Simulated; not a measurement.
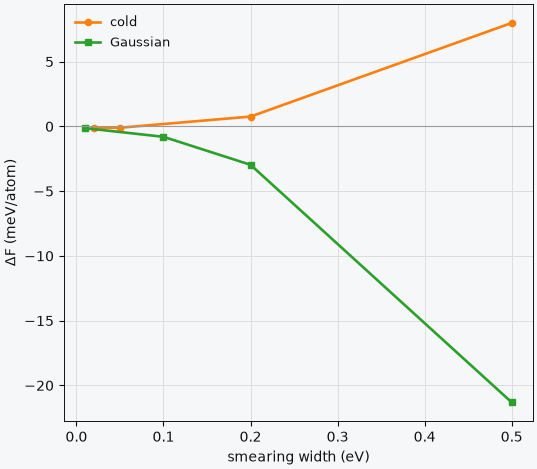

Free energy against smearing width for several smearing schemes.
System: Hf3N2 (R-3m, 5 atoms in the cell).
Method: DFT PBEsol, scalar-relativistic, plane waves, PAW; cutoff 420 eV, 12×12×12 k-mesh.
ΔF is counted from the tetrahedron result.

> Which schemes tolerate a large width?

Cold smearing: 8 meV/atom at 0.5 eV. Gaussian smearing: −21 meV/atom at 0.5 eV. Plain smearing lowers the free energy by a term of second order in the width; Methfessel–Paxton and cold smearing are built to cancel that term.

Run times: 9 timed runs behind this (PBEsol single point) took 18 s to 1.9 min of wall time each (median 18 s), on one thread of Intel Xeon 6975P-C (Granite Rapids) or Intel Xeon at 2.5 GHz (Skylake/Cascade Lake). Shared hosts; development build.
